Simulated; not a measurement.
Input

```
crystal:
  lattice:
    - [0.0, 5.579544, 5.579544]
    - [5.579544, 0.0, 5.579544]
    - [5.579544, 5.579544, 0.0]
  atoms:
    - { symbol: Cs, position: [0.75, 0.75, 0.75] }
    - { symbol: Cs, position: [0.25, 0.25, 0.25] }
    - { symbol: Na, position: [0.5, 0.5, 0.5] }
    - { symbol: La, position: [0.0, 0.0, 0.0] }
    - { symbol: Cl, position: [0.751218, 0.248782, 0.248782] }
    - { symbol: Cl, position: [0.248782, 0.248782, 0.751218] }
    - { symbol: Cl, position: [0.248782, 0.751218, 0.751218] }
    - { symbol: Cl, position: [0.248782, 0.751218, 0.248782] }
    - { symbol: Cl, position: [0.751218, 0.248782, 0.751218] }
    - { symbol: Cl, position: [0.751218, 0.751218, 0.248782] }
basis:
  ecutwfc: 420
kpoints:
  mp_grid: { grid: [4, 4, 4] }
hamiltonian:
  xc: pbesol
scf:
  occupations: { method: gaussian, width: 0.02 }
output:
  forces: true
  stress: true
  eigenvalues: true
  write_density: true
  write_potential: true
  elf: true
  volumetric_format: npy
relax:
  adjacent_minimum: "off"
  f_tol: 0.005
  max_steps: 80
  cell: { stress_tol: 0.05 }
```

Command:

```sh
dft run input.yaml --threads 4 --pin off --max-ram 10240MiB --backend cpu --events-out ev --progress --plain --runs-dir out
```

Below, planes, directions and counts refer to the conventional cell (a = 10.92 Å, b = 10.92 Å, c = 10.92 Å, α = 90.00°, β = 90.00°, γ = 90.00°).

The fields are those of the run's last geometry, not of the input's.

Space group Fm-3m; a cell that goes back to a database of computed crystals (as listed there, or changed since), not necessarily the ambient phase.

Theory: DFT PBEsol, scalar-relativistic, plane waves, PAW.

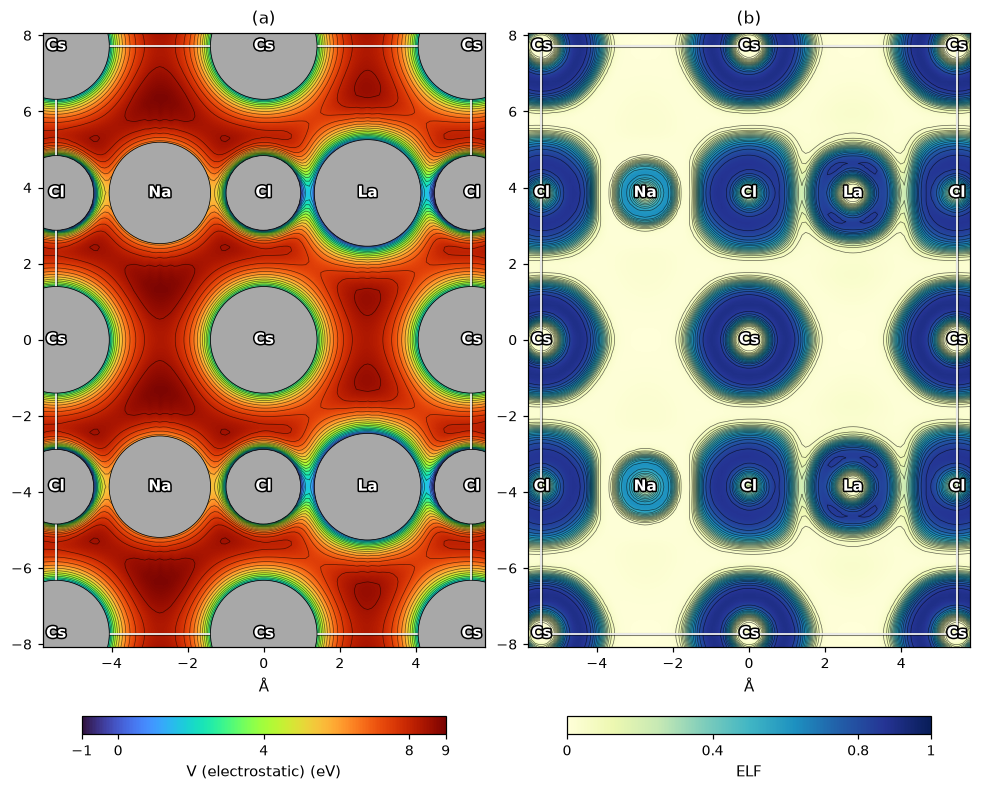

Cs2NaLaCl6. (a) electrostatic potential energy of an electron; (b) ELF on the (101) plane of the conventional cell. Grey discs cover the atomic cores in the potential map.

Core electrons are frozen (PAW), and the valence fields are smoothed inside the atomic spheres.

Question: What do the fields say about this system?

Answer:
- Atoms in the plane: Cs, Na, La and Cl.
- Na–Cl (2.72 Å): the ELF peaks at about 0.90 in the valence shell of Cl, 0.8 Å from its nucleus, and is about 0.40 at the midpoint; a closed-shell, largely ionic contact.
- La–Cl (2.74 Å): the ELF peaks at about 0.85 in the valence shell of Cl, 0.8 Å from its nucleus, and drops to about 0.20 between the two atoms (a largely ionic contact).
- Cs–Cl (3.86 Å): the ELF is about 0 at the midpoint (a largely ionic contact).
- The features right at Cs, Na and La lie inside the PAW spheres, where the map follows smoothed inner orbitals and isn't to be read closely.
- Outside the cores the potential energy rises away from the atoms and is highest about 2.0 Å from the nearest atoms; its zero is arbitrary.

Question: Does the calculation give a band gap?

Answer: It is gapped, with a Kohn–Sham gap of 4.9 eV at the computed k-points (the band edges may lie off the mesh, which would make the gap smaller).

Run time: the PBEsol cell relaxation behind this (10 atoms in its input) needed 35 s on 4 threads of Intel Xeon at 2.5 GHz (Skylake/Cascade Lake), with a peak memory of 0.94 GiB. The host was shared, so the time is rough. The program was a development build.
